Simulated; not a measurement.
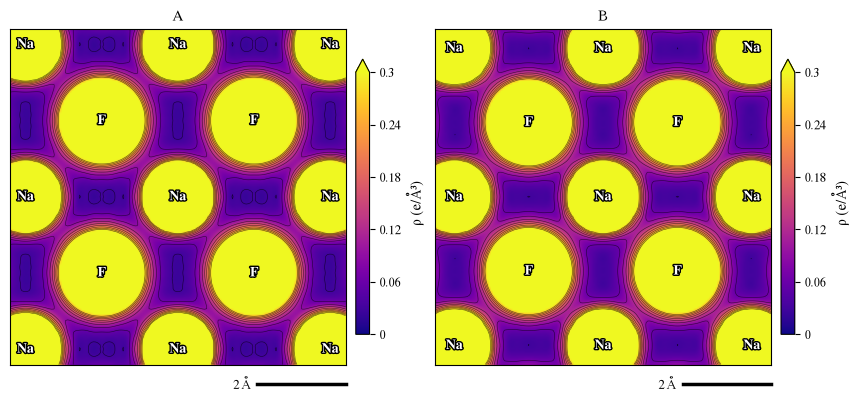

NaF. The valence pseudo-density of two cells that differ in size, on the (110) plane of each (indices in the axes of the calculation cell), at one length scale and on one colour scale; one has 13.2 and the other 14.2 Å³ an atom.

Space group I4/mmm.

Method: DFT PBEsol, scalar-relativistic, plane waves, PAW.

The density is the valence pseudo-density of a PAW calculation; it isn't the true density close to the nuclei.

The larger cell:

```xyz
2
Lattice="0.0000 2.4395 2.3814 2.4395 0.0000 2.3814 2.4395 2.4395 0.0000" Properties=species:S:1:pos:R:3 pbc="T T T"
Na    0.0000    0.0000    0.0000
F     2.4395    2.4395    2.3814
```

The smaller cell: a = 3.327 Å, b = 3.327 Å, c = 3.368 Å, α = 59.59°, β = 59.59°, γ = 60.81°.

### Which is the denser cell? Describe the effect of the change.

Panel B is the smaller cell, by 7 % in volume. From the larger cell to the smaller, one Na–F contact goes from 2.44 to 2.38 Å, and the density at its midpoint from 0.11 to 0.13 e/Å³; the pressure goes from −4.7 to −2.5 GPa; the Kohn–Sham gap goes from 5.6 eV to 5.9 eV.

Of two timed runs behind this (PBEsol single point; inputs of 2 atoms), the shorter needed 1.2 s of wall time and the longer 1.3 s, on one thread of Arm Neoverse V2. The hosts were shared, so the times are rough. The program was a development build.
